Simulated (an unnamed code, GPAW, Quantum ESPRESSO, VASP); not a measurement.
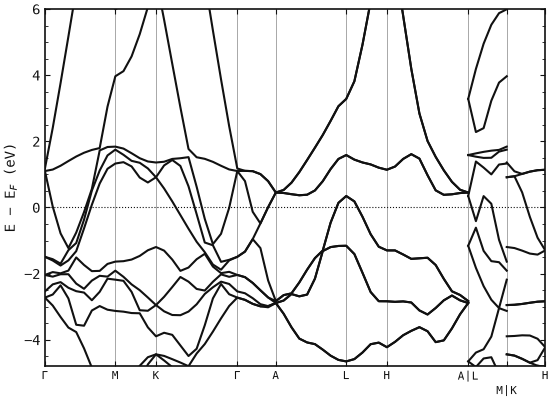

Band structure. Energies are counted from the Fermi level.

**Which of these calculations gave it?**
A. hcp Ru, space group P6_3/mmc, 2 atoms in the cell (a = 2.706 Å, c = 4.282 Å (hexagonal axes)); LDA
B. CdI2-type HfS₂, space group P-3m1 (No. 164), 3 atoms in the cell (a = 3.640 Å, c = 6.056 Å (hexagonal axes)); BLYP+SOC
C. PdSn₄, space group Ccce, 10 atoms in the primitive cell (a = 6.57 Å, b = 6.57 Å, c = 6.39 Å, α = 90.00°, β = 90.00°, γ = 121.51°); PBE
D. Bi, space group I4/mcm (No. 140), 4 atoms in the primitive cell (a = 8.899 Å, c = 4.131 Å (tetragonal axes)); PBEsol

A. A metal: bands cross the Fermi level along this path. At Γ the nearest levels lie 1.49 eV below and 1.10 eV above the Fermi level. A hexagonal (primitive) lattice: the path Γ–M–K–Γ–A–L–H–A|L–M|K–H runs through the special points of its Brillouin zone.

Level of theory: LDA, PseudoDojo 0.4.1 SR LDA standard, no spin polarisation, no spin-orbit coupling, 9×9×5 k mesh, 1197 eV cutoff, Fermi-Dirac smearing of 0.05 eV; code Quantum ESPRESSO 7.5.

The k mesh is thin for a metal, so its Fermi level is uncertain. The cell is at −12 GPa in this functional. Bands are joined in order of energy, so crossings between the computed points show as kinks or gaps.

One program was a development build of the unnamed code.
